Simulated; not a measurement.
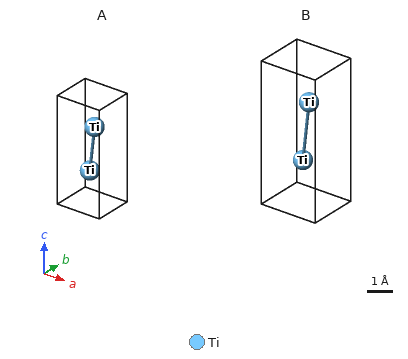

Two geometries of a crystal of Ti (a generated structure, set up in P6_3/mmc) (coarse preliminary run), drawn at one scale. One is the start of a relaxation, the other its converged end. The picture is a ball-and-stick view of the cell of the calculation, seen slightly off an axis.

Method: DFT PBEsol, scalar-relativistic, plane waves, PAW. Settings: plane-wave cutoff 420 eV; k-point mesh 6 × 6 × 4; occupations gaussian; smearing width 0.1 eV; no spin polarisation; cell and atoms relaxed; force threshold 0.05 eV/Å; at most 60 steps.

Q: Which one is relaxed?

A: Structure A is the relaxed one. Case: Pb → Ti on all its sites, cell and atoms relaxed. Over 7 accepted moves (8 points after the start) the energy falls by 2329 meV per atom. All forces vanish by symmetry, so only the cell relaxes. The pressure goes from −19.94 to −0.02 GPa. The SCF was repeated once at an unchanged geometry on a basis and grid sized afresh for the cell, which shifted the energy by 1.1 meV per atom at most. The atoms keep their places relative to the cell (all moves are under 0.005 Å). Cell: a = b 3.698 → 2.888 Å (−21.9 %), c 6.100 → 4.628 Å (−24.1 %). Volume −53.7 %. Among the contacts that change: Ti–Ti 3.723 → 2.852 Å, Ti–Ti 3.698 → 2.888 Å. The space group stays P6_3/mmc (No. 194).

Run time: the PBEsol cell relaxation behind this (2 atoms in its input) needed 6.4 s (wall time) on one thread of AMD EPYC 9R14 (Zen 4), with a peak memory of 0.4 GiB. Command: `dft run input.yaml --threads 1 --pin off --max-ram 2560MiB --backend cpu --events-out ev --progress --plain --runs-dir out`. The host was shared with other jobs. The program was a development build.
